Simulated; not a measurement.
# Geometry relaxation of Al₈Sb₈H₆C₂SO (part 1 of 5)

The run: geometry relaxation of Al₈Sb₈H₆C₂SO (slab, 26 atoms in the cell). Method and program: DFT PBE+D3(BJ), scalar-relativistic, plane waves, PAW, no spin polarisation.

The structure derives from an entry of the Crystallography Open Database. The input holds or restrains some coordinates. Forces given for the steps count only the free coordinates. It belongs to a series of runs on one base structure; here: 1 DMSO a cell, tilted, over a bridge Sb-Sb site. Figures and captions count atoms from 1; the log counts them from 0 in places.

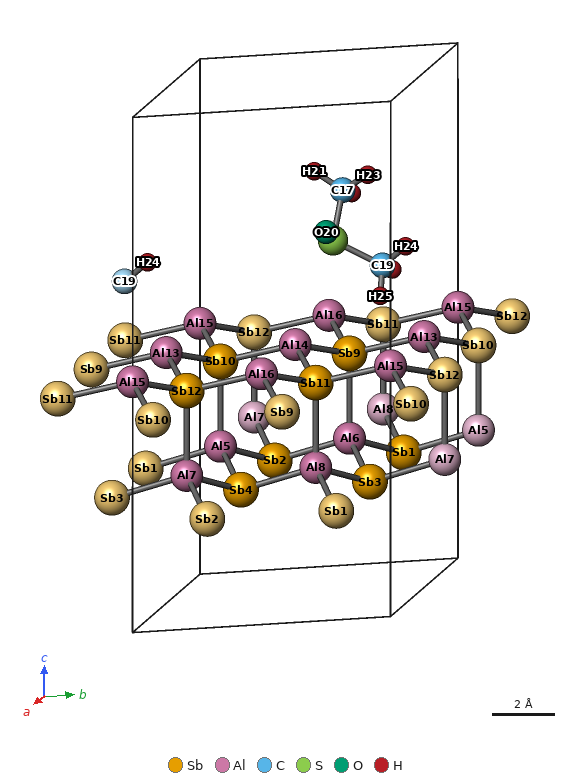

**Figure 1.** The structure as given in the input (ball-and-stick view of the cell of the calculation, with the vacuum cut short, seen slightly off an axis; neighbours outside the cell are drawn fainter; atoms are numbered from 1 in the order of the input). An atom can appear more than once, as a periodic image.

Input file
```yaml
crystal:
  lattice:
    - [8.6961437644, 0.0, 0.0]
    - [-4.3480718822, 7.531081415, 0.0]
    - [0.0, 0.0, 26.1445322818]
  atoms:
    - { symbol: Sb, position: [0.1666666667, 0.8333333333, 0.3059913221] }
    - { symbol: Sb, position: [0.1666666667, 0.3333333333, 0.3059913221] }
    - { symbol: Sb, position: [0.6666666667, 0.8333333333, 0.3059913221] }
    - { symbol: Sb, position: [0.6666666667, 0.3333333333, 0.3059913221] }
    - { symbol: Al, position: [0.3333333333, 0.1666666667, 0.3399390113] }
    - { symbol: Al, position: [0.3333333333, 0.6666666667, 0.3399390113] }
    - { symbol: Al, position: [0.8333333333, 0.1666666667, 0.3399390113] }
    - { symbol: Al, position: [0.8333333333, 0.6666666667, 0.3399390113] }
    - { symbol: Sb, position: [0.3333333333, 0.6666666667, 0.4481646928] }
    - { symbol: Sb, position: [0.3333333333, 0.1666666667, 0.4481646928] }
    - { symbol: Sb, position: [0.8333333333, 0.6666666667, 0.4481646928] }
    - { symbol: Sb, position: [0.8333333333, 0.1666666667, 0.4481646928] }
    - { symbol: Al, position: [0.5, 0.0, 0.4753153632] }
    - { symbol: Al, position: [0.5, 0.5, 0.4753153632] }
    - { symbol: Al, position: [0.0, 0.0, 0.4753153632] }
    - { symbol: Al, position: [0.0, 0.5, 0.4753153632] }
    - { symbol: C, position: [0.5494472892, 0.6966976298, 0.6720563086] }
    - { symbol: S, position: [0.6712977215, 0.6911063605, 0.6170314191] }
    - { symbol: C, position: [0.7460998915, 0.9025609568, 0.5864820105] }
    - { symbol: O, position: [0.8403218053, 0.7086122069, 0.6399463443] }
    - { symbol: H, position: [0.5076398797, 0.5757245435, 0.6954531701] }
    - { symbol: H, position: [0.4300180512, 0.7010056124, 0.6592543967] }
    - { symbol: H, position: [0.6344175028, 0.8160323363, 0.6955067186] }
    - { symbol: H, position: [0.8212879159, 1.0116439066, 0.6141895247] }
    - { symbol: H, position: [0.8333333333, 0.9166666667, 0.5537256395] }
    - { symbol: H, position: [0.6297299002, 0.9100745684, 0.5723528612] }
basis:
  ecutwfc: 420
kpoints:
  mp_grid: { grid: [2, 2, 1] }
hamiltonian:
  xc: pbe
  dispersion: d3bj
scf:
  occupations: { method: gaussian, width: 0.05 }
output:
  forces: true
  eigenvalues: true
  write_density: true
  write_potential: true
  elf: true
  volumetric_format: npy
relax:
  adjacent_minimum: "off"
  f_tol: 0.04
  max_steps: 100
  constraints: [{ sites: [0, 1, 2, 3, 4, 5, 6, 7] }]
efield:
  axis: 3
  dipole_correction: true
  ramp_width: 0.04
```

Hardware: 4 threads of Arm Neoverse V1, 24 GiB of memory available, shared host.

Command:
```bash
dft run input.yaml --threads 4 --pin off --max-ram 10240MiB --backend cpu --events-out ev --progress --plain --runs-dir out
```

The program's output
```
Engine: dft, aarch64-unknown-linux-gnu
Pseudopotentials: kind: paw
Pseudopotential: Sb, paw, valence charge 15, recommended cutoff 420 eV (normal), Sb.paw
Pseudopotential: Al, paw, valence charge 3, recommended cutoff 420 eV (normal), Al.paw
Pseudopotential: C, paw, valence charge 4, recommended cutoff 420 eV (normal), C.paw
Pseudopotential: S, paw, valence charge 6, recommended cutoff 420 eV (normal), S.paw
Pseudopotential: O, paw, valence charge 6, recommended cutoff 420 eV (normal), O.paw
Pseudopotential: H, paw, valence charge 1, recommended cutoff 420 eV (normal), H.paw
Functional definition: PBE
  parameter kappa = 0.804
  parameter beta = 0.06672455060314922
  exchange = pbe_x(kappa = kappa, mu = beta*pi^2/3)
  correlation = pbe_c(beta = beta)
Crystal: 26 atoms, lattice volume = 1712.241 Å³
Basis set: ecut = 420 eV, 33549 PW (Γ), exchange–correlation on 120×120×360 points (8 copies of the dense FFT grid, shifted against one another)
Bands: 111, of which v1, the nominal top of the filled ones, is band 85 counted from 1 (84 counted from 0)
Symmetry: 1 space group operations
Space group: P1 (ITA 1), of the structure as read, at distance tolerance 1.2e-4 Å
k-points: 4
Non-local potential: Sb, projectors of the file, l = 0: 2, l = 1: 2, l = 2: 2, l = 3: 2
Non-local potential: Al, projectors of the file, l = 0: 2, l = 1: 2, l = 2: 1
Non-local potential: C, projectors of the file, l = 0: 2, l = 1: 2, l = 2: 1
Non-local potential: S, projectors of the file, l = 0: 2, l = 1: 2, l = 2: 2
Non-local potential: O, projectors of the file, l = 0: 2, l = 1: 2, l = 2: 1
Non-local potential: H, projectors of the file, l = 0: 2, l = 1: 1
PAW form: soft (Blöchl's): semilocal exchange-correlation on the pseudo side does not see the compensation charge
PAW one-centre angular grid: Sb, 590 points (default); XC on 64 Gauss nodes
PAW one-centre angular grid: Al, 110 points (default); XC on 64 Gauss nodes
PAW one-centre angular grid: C, 110 points (default); XC on 64 Gauss nodes
PAW one-centre angular grid: S, 110 points (default); XC on 64 Gauss nodes
PAW one-centre angular grid: O, 110 points (default); XC on 64 Gauss nodes
PAW one-centre angular grid: H, 110 points (default); XC on 64 Gauss nodes
Initial density: superposition of atomic densities (neutral atoms: chi_scale 0, normalization atom), corrected by the library's trained network
Initial wavefunctions: pseudopotential atomic-orbital guess
Functional: x = pbe(κ = 0.804, μ = 0.2195149727645171), c = pbe(β = 0.06672455060314922)
SCF iter   1: F=—  HF=-58242.646898 eV  |F-HF|=—  |Δ(HF+E_count)|=         —  Δρ=4.52e-3  dr2=3.72e0  ethr=1.77e-3  p=0.339 e·Å  D=3.58e-2 V/Å  ΔV_dip=-0.94 eV  dr2_dipole=1.11e0  V_vac-E_F(+/−)=4.11/5.04 eV  ⟨swp⟩=9.5  Hψ=2186  notcnv=0  defer=36
efield: sawtooth ramp at fractional position 0.9807 (placed from the atoms, in the widest stretch of the axis that holds none; the zero of the levels goes with the place), width 0.0400; the density the first Hamiltonian is built on has a dipole p = 0.339 e·Å; the dipole correction subtracts the counter field D = 3.58e-2 V/Å, which shifts the + side's vacuum level by -0.94 eV against the − side's; the planar-averaged density in the ramp window peaks in size at 3.4e-5 e/Å³
preconditioner: auto → Resta (q_TF=auto, 1.857 Å⁻¹)  ε∞=2.1  [insulator: Δε(μ)=0.729 eV  Ē_g=7.746 eV  σ=0.050 eV  W_gap=1.00  n_scr=188 (ndim 8)  ℏωp=8.2 eV  f_vac=0.609  D(μ)=0.00/eV (n_scr^D=0)  ε∞_Penn≈2.1  vacuum switching on, ρ_ref=4.4e-3 e/Å³]
SCF iter   2: F=—  HF=-58246.813680 eV  |F-HF|=—  |Δ(HF+E_count)|=    4.17e0  Δρ=1.69e-2  dr2=1.04e2  ethr=1.77e-3  p=1.455 e·Å  D=1.54e-1 V/Å  ΔV_dip=-4.02 eV  dr2_dipole=3.55e1  V_vac-E_F(+/−)=2.19/6.21 eV  ⟨swp⟩=3.0  Hψ=676  notcnv=0  defer=78  recentre
preconditioner: auto → LDOS  [insulator: Δε(μ)=0.179 eV  Ē_g=7.512 eV  σ=0.050 eV  W_gap=0.85  n_scr=188 (ndim 8)  ℏωp=8.2 eV  f_vac=0.610  D(μ)=24.64/eV (n_scr^D=108)  ε∞_Penn≈2.2  β→1.0]
SCF iter   3: F=—  HF=-58242.461221 eV  |F-HF|=—  |Δ(HF+E_count)|=    4.35e0  Δρ=2.90e-3  dr2=2.39e0  ethr=1.77e-3  p=0.407 e·Å  D=4.30e-2 V/Å  ΔV_dip=-1.12 eV  dr2_dipole=7.62e-1  V_vac-E_F(+/−)=3.94/5.07 eV  ⟨swp⟩=3.0  Hψ=646  notcnv=0  defer=44
SCF iter   4: F=—  HF=-58242.242599 eV  |F-HF|=—  |Δ(HF+E_count)|=   2.19e-1  Δρ=1.69e-3  dr2=6.34e-1  ethr=1.41e-3  p=0.578 e·Å  D=6.10e-2 V/Å  ΔV_dip=-1.60 eV  dr2_dipole=1.90e-1  V_vac-E_F(+/−)=3.51/5.11 eV  ⟨swp⟩=1.0  Hψ=512  notcnv=0  defer=71
SCF iter   5: F=—  HF=-58242.201409 eV  |F-HF|=—  |Δ(HF+E_count)|=   4.12e-2  Δρ=1.63e-3  dr2=6.61e-1  ethr=3.73e-4  p=0.710 e·Å  D=7.50e-2 V/Å  ΔV_dip=-1.96 eV  dr2_dipole=1.83e-1  V_vac-E_F(+/−)=3.17/5.13 eV  ⟨swp⟩=2.0  Hψ=497  notcnv=0  defer=78
SCF iter   6: F=—  HF=-58242.186942 eV  |F-HF|=—  |Δ(HF+E_count)|=   1.45e-2  Δρ=3.67e-4  dr2=2.02e-2  ethr=3.73e-4  p=0.678 e·Å  D=7.16e-2 V/Å  ΔV_dip=-1.87 eV  dr2_dipole=5.10e-3  V_vac-E_F(+/−)=3.24/5.12 eV  ⟨swp⟩=1.0  Hψ=512  notcnv=0  defer=78
SCF iter   7: F=—  HF=-58242.186559 eV  |F-HF|=—  |Δ(HF+E_count)|=   3.83e-4  Δρ=2.61e-4  dr2=1.52e-2  ethr=1.19e-5  p=0.680 e·Å  D=7.19e-2 V/Å  ΔV_dip=-1.88 eV  dr2_dipole=4.27e-3  V_vac-E_F(+/−)=3.23/5.11 eV  ⟨swp⟩=1.5  Hψ=368  notcnv=0  defer=78
SCF iter   8: F=—  HF=-58242.185890 eV  |F-HF|=—  |Δ(HF+E_count)|=   6.69e-4  Δρ=8.66e-5  dr2=4.61e-4  ethr=8.95e-6  p=0.687 e·Å  D=7.26e-2 V/Å  ΔV_dip=-1.90 eV  dr2_dipole=5.46e-5  V_vac-E_F(+/−)=3.21/5.11 eV  ⟨swp⟩=1.0  Hψ=366  notcnv=0  defer=78
SCF iter   9: F=—  HF=-58242.185975 eV  |F-HF|=—  |Δ(HF+E_count)|=   8.54e-5  Δρ=1.03e-4  dr2=2.88e-3  ethr=2.71e-7  p=0.692 e·Å  D=7.31e-2 V/Å  ΔV_dip=-1.91 eV  dr2_dipole=8.24e-4  V_vac-E_F(+/−)=3.19/5.10 eV  ⟨swp⟩=2.0  Hψ=519  notcnv=0  defer=78
SCF iter  10: F=—  HF=-58242.185937 eV  |F-HF|=—  |Δ(HF+E_count)|=   3.78e-5  Δρ=7.97e-5  dr2=1.70e-3  ethr=2.71e-7  p=0.691 e·Å  D=7.30e-2 V/Å  ΔV_dip=-1.91 eV  dr2_dipole=4.67e-4  V_vac-E_F(+/−)=3.19/5.10 eV  ⟨swp⟩=1.0  Hψ=366  notcnv=0  defer=78
SCF iter  11: F=—  HF=-58242.185879 eV  |F-HF|=—  |Δ(HF+E_count)|=   5.81e-5  Δρ=2.14e-5  dr2=8.41e-5  ethr=2.71e-7  p=0.689 e·Å  D=7.28e-2 V/Å  ΔV_dip=-1.90 eV  dr2_dipole=2.08e-5  V_vac-E_F(+/−)=3.20/5.10 eV  ⟨swp⟩=1.2  Hψ=369  notcnv=0  defer=78
SCF iter  12: F=-58242.185876 eV  HF=-58242.185877 eV  |F-HF|=1.27e-6  |Δ(HF+E_count)|=   2.46e-6  Δρ=6.42e-6  dr2=2.00e-6  ethr=2.35e-8  p=0.689 e·Å  D=7.28e-2 V/Å  ΔV_dip=-1.90 eV  dr2_dipole=2.61e-7  V_vac-E_F(+/−)=3.20/5.10 eV  ⟨swp⟩=26.8  Hψ=4726  notcnv=0
SCF 1 converged in 12 iterations: F = -58242.185876 eV  dr2 = 2.00e-6
  greatest PAW one-centre occupation: 0.995 electrons in one spin orbital (limit 2), on the Sb atom at site 1 (counted from 0), in its partial waves of l = 2
relax step   1: F+E_penalty+E_count = -58242.18587566 eV  Δ(F+E_penalty+E_count) = +0.000e0 eV  max|allowed force component| = 1.700e0 eV/Å  Δτ_max = 0.0000 Å  (12 SCF iters, dr2 threshold 4.00e-5 eV, accepted)
Initial density: handed on by an earlier stage of this run
Initial wavefunctions: those handed on with the density
iter 1 solved again at ethr=3.24e-4 eV; its pass at ethr=3.10e-3 eV (dr2=5.50e-1 eV) is discarded
SCF iter   1: F=—  HF=-58242.449935 eV  |F-HF|=—  |Δ(HF+E_count)|=         —  Δρ=7.22e-3  dr2=5.58e-1  ethr=3.24e-4  p=0.689 e·Å  D=7.28e-2 V/Å  ΔV_dip=-1.90 eV  dr2_dipole=3.33e-3  V_vac-E_F(+/−)=3.21/5.11 eV  ⟨swp⟩=1.2  Hψ=1672  notcnv=0  defer=78
efield: sawtooth ramp at fractional position 0.9807 (handed on by an earlier solve), width 0.0400; the density the first Hamiltonian is built on has a dipole p = 0.689 e·Å; the dipole correction subtracts the counter field D = 7.28e-2 V/Å, which shifts the + side's vacuum level by -1.90 eV against the − side's; the planar-averaged density in the ramp window peaks in size at 5.1e-7 e/Å³
preconditioner: auto → LDOS  [insulator: Δε(μ)=0.054 eV  Ē_g=7.653 eV  σ=0.050 eV  W_gap=0.55  n_scr=188 (ndim 8)  ℏωp=8.2 eV  f_vac=0.611  D(μ)=14.88/eV (n_scr^D=52)  ε∞_Penn≈2.2  β→1.0]
SCF iter   2: F=—  HF=-58242.441575 eV  |F-HF|=—  |Δ(HF+E_count)|=   8.36e-3  Δρ=3.87e-3  dr2=3.80e-1  ethr=3.24e-4  p=0.700 e·Å  D=7.40e-2 V/Å  ΔV_dip=-1.93 eV  dr2_dipole=4.29e-3  V_vac-E_F(+/−)=3.17/5.11 eV  ⟨swp⟩=3.0  Hψ=690  notcnv=0  defer=78
SCF iter   3: F=—  HF=-58242.356810 eV  |F-HF|=—  |Δ(HF+E_count)|=   8.48e-2  Δρ=2.19e-3  dr2=9.02e-2  ethr=2.24e-4  p=0.678 e·Å  D=7.16e-2 V/Å  ΔV_dip=-1.87 eV  dr2_dipole=5.65e-5  V_vac-E_F(+/−)=3.23/5.10 eV  ⟨swp⟩=3.0  Hψ=784  notcnv=0  defer=78
SCF iter   4: F=—  HF=-58242.338349 eV  |F-HF|=—  |Δ(HF+E_count)|=   1.85e-2  Δρ=3.69e-4  dr2=2.54e-3  ethr=5.31e-5  p=0.680 e·Å  D=7.19e-2 V/Å  ΔV_dip=-1.88 eV  dr2_dipole=1.27e-6  V_vac-E_F(+/−)=3.22/5.10 eV  ⟨swp⟩=3.0  Hψ=521  notcnv=0  defer=78
SCF iter   5: F=—  HF=-58242.337910 eV  |F-HF|=—  |Δ(HF+E_count)|=   4.39e-4  Δρ=1.11e-4  dr2=3.38e-4  ethr=1.50e-6  p=0.682 e·Å  D=7.21e-2 V/Å  ΔV_dip=-1.88 eV  dr2_dipole=1.26e-5  V_vac-E_F(+/−)=3.22/5.10 eV  ⟨swp⟩=2.0  Hψ=659  notcnv=0  defer=78
SCF iter   6: F=—  HF=-58242.337937 eV  |F-HF|=—  |Δ(HF+E_count)|=   2.70e-5  Δρ=4.83e-5  dr2=1.23e-4  ethr=1.99e-7  p=0.682 e·Å  D=7.21e-2 V/Å  ΔV_dip=-1.88 eV  dr2_dipole=9.78e-6  V_vac-E_F(+/−)=3.22/5.10 eV  ⟨swp⟩=2.0  Hψ=502  notcnv=0  defer=78
SCF iter   7: F=-58242.337924 eV  HF=-58242.337947 eV  |F-HF|=2.24e-5  |Δ(HF+E_count)|=   1.01e-5  Δρ=2.75e-5  dr2=3.49e-5  ethr=5.88e-8  p=0.681 e·Å  D=7.20e-2 V/Å  ΔV_dip=-1.88 eV  dr2_dipole=1.39e-6  V_vac-E_F(+/−)=3.22/5.10 eV  ⟨swp⟩=22.2  Hψ=4509  notcnv=0
SCF 2 converged in 7 iterations: F = -58242.337924 eV  dr2 = 3.49e-5
relax step   2: F+E_penalty+E_count = -58242.33792422 eV  Δ(F+E_penalty+E_count) = -1.520e-1 eV  max|allowed force component| = 6.410e-1 eV/Å  Δτ_max = 0.1934 Å  (7 SCF iters, dr2 threshold 1.00e-4 eV, accepted)
[... from here on the SCF iterations and repeated set-up lines of each step are left out, up to the last step ...]
SCF 3 converged in 7 iterations: F = -58242.384379 eV  dr2 = 1.16e-5
relax step   3: F+E_penalty+E_count = -58242.38437859 eV  Δ(F+E_penalty+E_count) = -4.645e-2 eV  max|allowed force component| = 5.124e-1 eV/Å  Δτ_max = 0.1229 Å  (7 SCF iters, dr2 threshold 2.57e-5 eV, accepted)
SCF 4 converged in 8 iterations: F = -58242.428321 eV  dr2 = 2.10e-5
relax step   4: F+E_penalty+E_count = -58242.42832114 eV  Δ(F+E_penalty+E_count) = -4.394e-2 eV  max|allowed force component| = 2.362e-1 eV/Å  Δτ_max = 0.1959 Å  (8 SCF iters, dr2 threshold 3.73e-5 eV, accepted)
SCF 5 converged in 8 iterations: F = -58242.455722 eV  dr2 = 6.16e-6
relax step   5: F+E_penalty+E_count = -58242.45572192 eV  Δ(F+E_penalty+E_count) = -2.740e-2 eV  max|allowed force component| = 9.006e-2 eV/Å  Δτ_max = 0.1950 Å  (8 SCF iters, dr2 threshold 1.19e-5 eV, accepted)
SCF 6 converged in 12 iterations: F = -58242.477540 eV  dr2 = 3.05e-8
relax step   6: F+E_penalty+E_count = -58242.47754031 eV  Δ(F+E_penalty+E_count) = -2.182e-2 eV  max|allowed force component| = 9.627e-2 eV/Å  Δτ_max = 0.1994 Å  (12 SCF iters, accepted)
SCF 7 converged in 11 iterations: F = -58242.504317 eV  dr2 = 5.31e-8
relax step   7: F+E_penalty+E_count = -58242.50431710 eV  Δ(F+E_penalty+E_count) = -2.678e-2 eV  max|allowed force component| = 7.509e-2 eV/Å  Δτ_max = 0.1950 Å  (11 SCF iters, accepted)
SCF 8 converged in 9 iterations: F = -58242.533925 eV  dr2 = 1.94e-6
relax step   8: F+E_penalty+E_count = -58242.53392463 eV  Δ(F+E_penalty+E_count) = -2.961e-2 eV  max|allowed force component| = 6.772e-2 eV/Å  Δτ_max = 0.1911 Å  (9 SCF iters, dr2 threshold 3.43e-6 eV, accepted)
SCF 9 converged in 10 iterations: F = -58242.568951 eV  dr2 = 1.71e-6
relax step   9: F+E_penalty+E_count = -58242.56895117 eV  Δ(F+E_penalty+E_count) = -3.503e-2 eV  max|allowed force component| = 8.910e-2 eV/Å  Δτ_max = 0.1954 Å  (10 SCF iters, dr2 threshold 2.79e-6 eV, accepted)
SCF 10 converged in 10 iterations: F = -58242.608815 eV  dr2 = 5.29e-6
relax step  10: F+E_penalty+E_count = -58242.60881482 eV  Δ(F+E_penalty+E_count) = -3.986e-2 eV  max|allowed force component| = 1.049e-1 eV/Å  Δτ_max = 0.1957 Å  (10 SCF iters, dr2 threshold 6.46e-6 eV, accepted)
SCF 11 converged in 10 iterations: F = -58242.651623 eV  dr2 = 6.46e-6
relax step  11: F+E_penalty+E_count = -58242.65162340 eV  Δ(F+E_penalty+E_count) = -4.281e-2 eV  max|allowed force component| = 1.151e-1 eV/Å  Δτ_max = 0.1956 Å  (10 SCF iters, dr2 threshold 1.10e-5 eV, accepted)
SCF 12 converged in 10 iterations: F = -58242.701790 eV  dr2 = 7.54e-6
relax step  12: F+E_penalty+E_count = -58242.70178958 eV  Δ(F+E_penalty+E_count) = -5.017e-2 eV  max|allowed force component| = 1.367e-1 eV/Å  Δτ_max = 0.1990 Å  (10 SCF iters, dr2 threshold 1.32e-5 eV, accepted)
SCF 13 converged in 10 iterations: F = -58242.744868 eV  dr2 = 1.61e-5
relax step  13: F+E_penalty+E_count = -58242.74486820 eV  Δ(F+E_penalty+E_count) = -4.308e-2 eV  max|allowed force component| = 1.581e-1 eV/Å  Δτ_max = 0.1940 Å  (10 SCF iters, dr2 threshold 1.87e-5 eV, accepted)
SCF 14 converged in 10 iterations: F = -58242.783264 eV  dr2 = 7.52e-6
relax step  14: F+E_penalty+E_count = -58242.78326430 eV  Δ(F+E_penalty+E_count) = -3.840e-2 eV  max|allowed force component| = 4.491e-1 eV/Å  Δτ_max = 0.1987 Å  (10 SCF iters, dr2 threshold 2.50e-5 eV, accepted)
SCF 15 converged in 9 iterations: F = -58242.832393 eV  dr2 = 4.24e-5
relax step  15: F+E_penalty+E_count = -58242.83239271 eV  Δ(F+E_penalty+E_count) = -4.913e-2 eV  max|allowed force component| = 2.715e-1 eV/Å  Δτ_max = 0.1941 Å  (9 SCF iters, dr2 threshold 1.00e-4 eV, accepted)
SCF 16 converged in 9 iterations: F = -58242.868938 eV  dr2 = 1.10e-5
relax step  16: F+E_penalty+E_count = -58242.86893830 eV  Δ(F+E_penalty+E_count) = -3.655e-2 eV  max|allowed force component| = 9.605e-2 eV/Å  Δτ_max = 0.1963 Å  (9 SCF iters, dr2 threshold 2.69e-5 eV, accepted)
SCF 17 converged in 13 iterations: F = -58242.900257 eV  dr2 = 9.73e-8
relax step  17: F+E_penalty+E_count = -58242.90025702 eV  Δ(F+E_penalty+E_count) = -3.132e-2 eV  max|allowed force component| = 2.646e-1 eV/Å  Δτ_max = 0.1997 Å  (13 SCF iters, accepted)
SCF 18 converged in 9 iterations: F = -58242.928224 eV  dr2 = 8.08e-6
relax step  18: F+E_penalty+E_count = -58242.92822408 eV  Δ(F+E_penalty+E_count) = -2.797e-2 eV  max|allowed force component| = 1.227e-1 eV/Å  Δτ_max = 0.1955 Å  (9 SCF iters, dr2 threshold 8.76e-6 eV, accepted)
SCF 19 converged in 11 iterations: F = -58242.952619 eV  dr2 = 1.39e-6
relax step  19: F+E_penalty+E_count = -58242.95261898 eV  Δ(F+E_penalty+E_count) = -2.439e-2 eV  max|allowed force component| = 1.325e-1 eV/Å  Δτ_max = 0.1950 Å  (11 SCF iters, dr2 threshold 3.24e-6 eV, accepted)
SCF 20 converged in 9 iterations: F = -58242.969865 eV  dr2 = 2.74e-6
relax step  20: F+E_penalty+E_count = -58242.96986455 eV  Δ(F+E_penalty+E_count) = -1.725e-2 eV  max|allowed force component| = 1.351e-1 eV/Å  Δτ_max = 0.1950 Å  (9 SCF iters, dr2 threshold 3.77e-6 eV, accepted)
SCF 21 converged in 8 iterations: F = -58242.993382 eV  dr2 = 8.82e-6
```

Run time: the PBE+D3(BJ) relaxation behind this (26 atoms in its input) took 9.9 min of wall time on 4 threads of Arm Neoverse V1. The machine was shared, and the program was a development build.
